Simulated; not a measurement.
Here is a crystal structure:

```
CELL_PARAMETERS angstrom
6.45370 0.00000 0.00000
0.00000 6.45370 0.00000
0.00000 0.00000 6.45370
ATOMIC_POSITIONS crystal
Ga 0.25000 0.25000 0.75000
Bi 0.00000 0.00000 0.00000
Ga 0.25000 0.75000 0.25000
Bi 0.00000 0.50000 0.50000
Ga 0.75000 0.25000 0.25000
Bi 0.50000 0.00000 0.50000
Ga 0.75000 0.75000 0.75000
Bi 0.50000 0.50000 0.00000
```

Question: Summarise the structure in words.

Answer: Chemical formula GaBi. Space group F-43m (No. 216), lattice face-centred cubic. Prototype: zinc blende (sphalerite type). One cell contains 4 Ga, 4 Bi, 8 atoms in all. Ga bonds to four Bi in a tetrahedral arrangement at 2.79 Å. Around each Bi lie four Ga in a tetrahedral arrangement at 2.79 Å. The bonds build a three-dimensional framework.

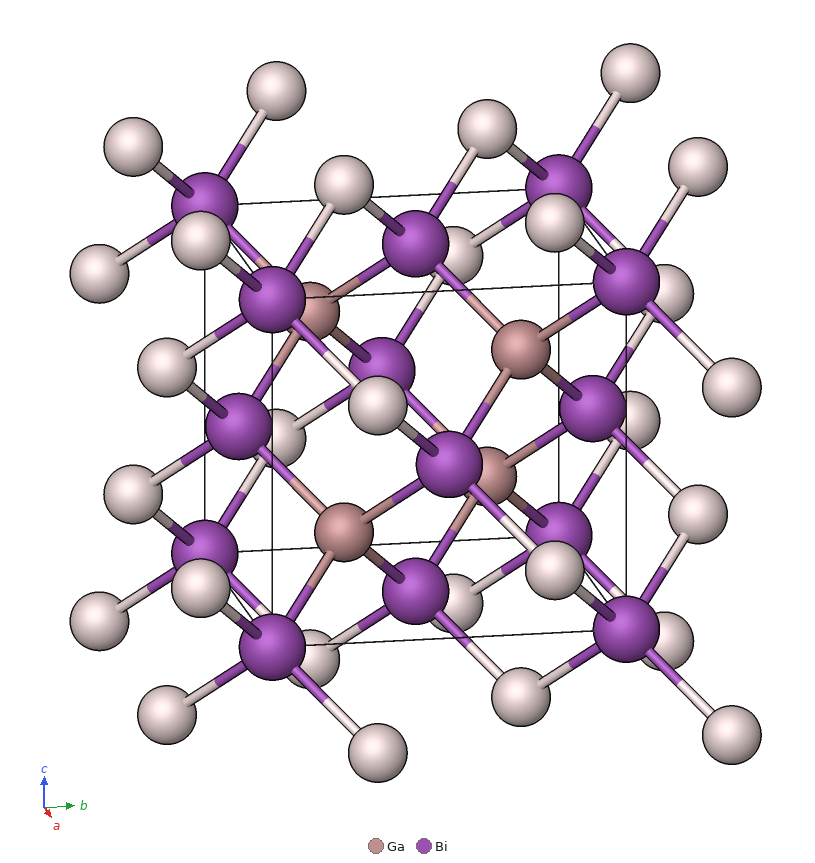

A ball-and-stick picture of a crystal structure, seen slightly off an axis. Lines trace the edges of the conventional unit cell. Bonds that leave the box are completed with the atoms at their other ends, in fainter colours. Colours: gallium pink, bismuth purple.

It goes back to a structure listed in the Materials Project. Earlier steps of the study may have refined or changed the cell and positions. It went into a calculation with the program.

Cost: the PBE single point behind this (2 atoms in its input) took 56 s of wall time on one thread of Arm Neoverse V1. Launch command: `dft run input.yaml --threads 1 --pin off --max-ram 2560MiB --backend cpu --events-out ev --progress --plain --runs-dir out`. The host was shared, and the program was a development build.
